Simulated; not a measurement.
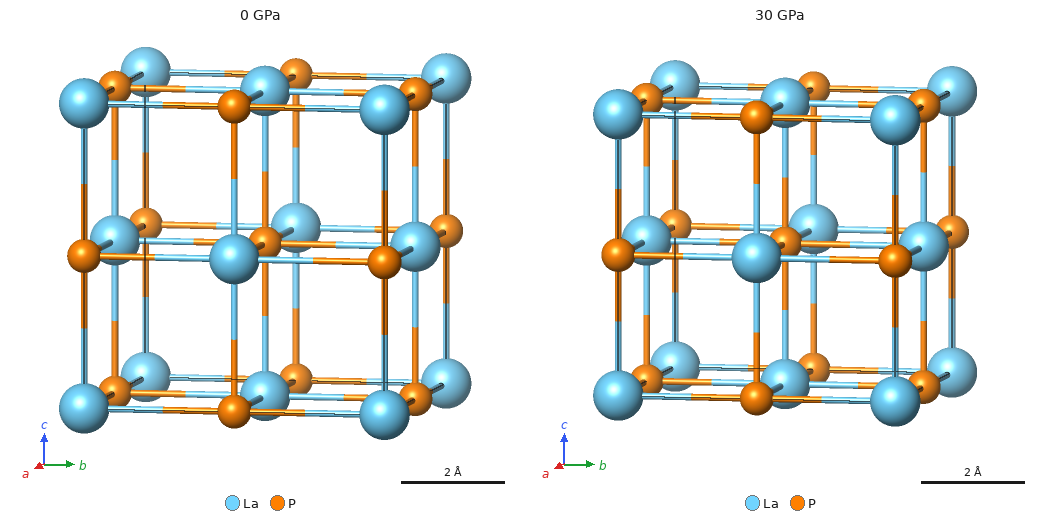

LaP, rock salt (NaCl type), space group Fm-3m (No. 225), relaxed (cell and atoms) under a series of hydrostatic pressures; the conventional cell is drawn at the lowest and the highest, to one scale (sticks follow a distance rule). The start was a structure as deposited in the Crystallography Open Database.

Alike in all runs: unnamed code; functional PBEsol; potentials built-in PAW; cutoff 420 eV; k mesh 8 × 8 × 8 on the run's cell of 2 atoms; occupations fermi-dirac, width 0.05 eV; no spin polarisation; no spin-orbit coupling.

| pressure (GPa) | volume (Å³/atom) | a (Å) |
| --- | --- | --- |
| 0.0 | 26.713 | 5.979 |
| 2.0 | 26.051 | 5.929 |
| 5.0 | ? | ? |
| 10.0 | 24.052 | 5.773 |
| 20.0 | 22.278 | 5.628 |
| 30.0 | 20.930 | 5.512 |

Question: Fit a third-order Birch-Murnaghan equation to the rows given and use it to fill in the volume that is left out.

Answer: The fit gives V0 = 26.70 Å³/atom, B0 = 79 GPa and B0′ = 3.6, which puts the volume at 5.0 GPa at 25.23 Å³/atom. The run gave volume 25.210 Å³/atom; a 5.864 Å.

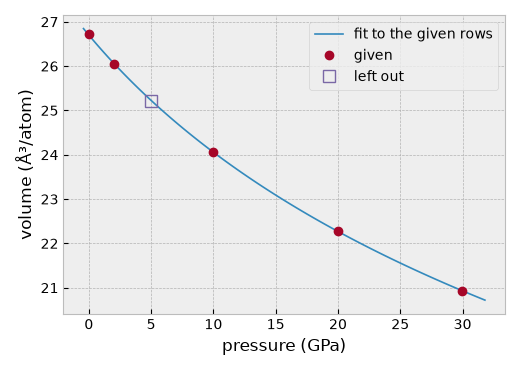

Volume against pressure, with the fit. The structure was kept in its own symmetry, so a change to another phase within this range wouldn't be seen.

Caveat: the plane-wave basis is chosen anew once the cell has moved, so the energies of steps on either side of that aren't comparable.

Time and hardware: 6 timed runs behind this (PBEsol cell relaxation; inputs of 2 atoms) took 4.3 to 5.3 s of wall time each (median 4.8 s), on 2 threads of Arm Neoverse V2. Launch command: `dft run input.yaml --threads 2 --pin off --max-ram 5632MiB --backend cpu --events-out ev --progress --plain --runs-dir out`. The hosts were shared, and the program was a development build.
